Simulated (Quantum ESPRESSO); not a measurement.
# A series of single points on InPd

System: InPd (Pm-3m, 2 atoms in the cell).
Method: Kohn-Sham DFT of a periodic cell, PBE, SSSP 1.3 efficiency PBE, no spin polarisation (Quantum ESPRESSO 7.5).

The 7 runs differ only in the geometry, by an even scaling of the cell at fixed fractional positions. The structure derives from a Materials Project entry.

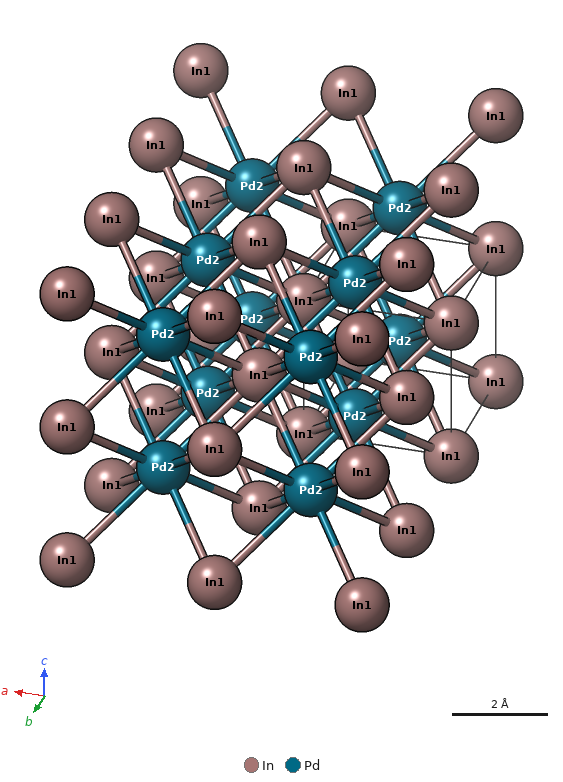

Figure 1. The structure of run 4 (ball-and-stick view of the cell of the calculation, repeated 2 × 3 × 2, seen at an oblique angle; atoms are numbered from 1 in the order of the input).

## Input of run 4
```
&CONTROL
  calculation = 'scf'
  prefix = 'pwscf'
  outdir = './tmp'
  pseudo_dir = './pseudo'
  tprnfor = .true.
  tstress = .true.
  disk_io = 'nowf'
/
&SYSTEM
  ibrav = 0
  nat = 2
  ntyp = 2
  ecutwfc = 60
  ecutrho = 440
  nbnd = 23
  occupations = 'smearing'
  smearing = 'fd'
  degauss = 0.00367493
/
&ELECTRONS
  conv_thr = 4d-10
  electron_maxstep = 120
  mixing_beta = 0.5
/
ATOMIC_SPECIES
In   114.8180 In.pbe-dn-rrkjus_psl.0.2.2.UPF
Pd   106.4200 Pd_ONCV_PBE-1.0.oncvpsp.upf
CELL_PARAMETERS angstrom
   3.2718847800    0.0000000000    0.0000000000
   0.0000000000    3.2718847800    0.0000000000
   0.0000000000    0.0000000000    3.2718847800
ATOMIC_POSITIONS crystal
In     0.0000000000    0.0000000000    0.0000000000
Pd     0.5000000000    0.5000000000    0.5000000000
K_POINTS automatic
8 8 8 0 0 0
```

Command:
```bash
OMP_NUM_THREADS=1 pw.x -in pw.in > pw.out
```

Lattice vectors (Å) and fractional positions of run 4:
```
   3.271885    0.000000    0.000000
   0.000000    3.271885    0.000000
   0.000000    0.000000    3.271885
In  0.000000  0.000000  0.000000
Pd  0.500000  0.500000  0.500000
```

Run 3 differs from it as follows:
```diff
-   3.2718847800    0.0000000000    0.0000000000
-   0.0000000000    3.2718847800    0.0000000000
-   0.0000000000    0.0000000000    3.2718847800
+   3.2499251601    0.0000000000    0.0000000000
+   0.0000000000    3.2499251601    0.0000000000
+   0.0000000000    0.0000000000    3.2499251601
```

## Results, with one run withheld

```tsv
run	volume per atom (Å³)	free energy per atom, from the lowest run given (meV)	pressure (GPa)
1	16.462	59.70	13.32
2	16.813	34.27	9.62
3	17.163	?	?
4	17.513	5.31	3.50
5	17.863	0.06	0.98
6	18.214	0.00	−1.25
7	18.564	4.51	−3.18
```

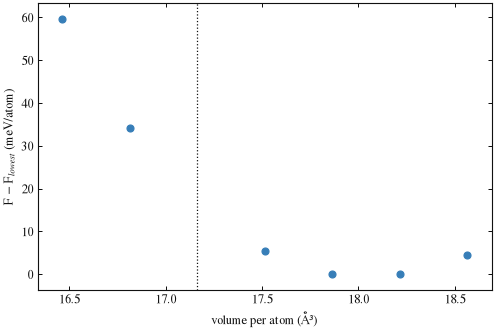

Figure 2. Free energy per atom of the runs given; the dotted line marks run 3.

What should run 3 give?

A cubic polynomial in V^(−2/3) (the Birch–Murnaghan form), fitted to the 6 runs given, misses them by at most 0.01 meV per atom. With x = V^(−2/3) − 0.14810 Å⁻², it reads F = 4.5923 + 3825.8 x + 7.1594e+05 x² + 3.4447e+06 x³ (meV per atom). At run 3 it gives 16.46 meV per atom, and the run itself gives 16.45. The slope of the fit gives a pressure −dF/dV of 6.56 GPa there, and the run prints 6.36 GPa. The two needn't agree exactly: the fit is approximate, and the printed stress carries an error of its own. The fit has its minimum at 18.041 Å³ per atom, where V d²F/dV² gives 115 GPa: the bulk modulus at this level, since symmetry fixes the shape and the positions.

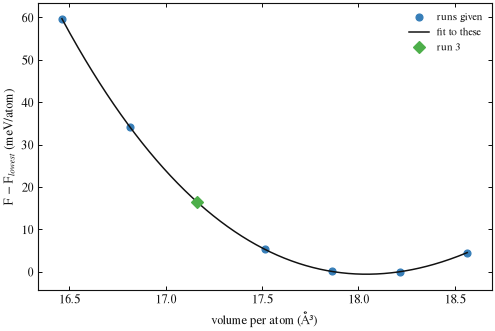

Figure 3. The fit and the withheld run.

## Some lines of the output (run 3)
```
[...]
     number of k points=    35  Fermi-Dirac smearing, width (Ry)=  0.0037
     total energy              =    -397.97152400 Ry
     total energy              =    -398.06032206 Ry
     total energy              =    -398.11656774 Ry
     total energy              =    -398.11781320 Ry
     total energy              =    -398.11785515 Ry
     total energy              =    -398.11785738 Ry
     total energy              =    -398.11785833 Ry
     total energy              =    -398.11785839 Ry
     the Fermi energy is    17.0773 ev
!    total energy              =    -398.11785840 Ry
     The total energy is F=E-TS. E is the sum of the following terms:
     Computing stress (Cartesian axis) and pressure
          total   stress  (Ry/bohr**3)                   (kbar)     P=       63.60
```

Cost: 7 timed runs behind this (PBE single point; inputs of 2 atoms) needed 16 to 19 s of wall time each (median 16 s), on one thread of Arm Neoverse V2. The hosts were shared, so the times are rough.
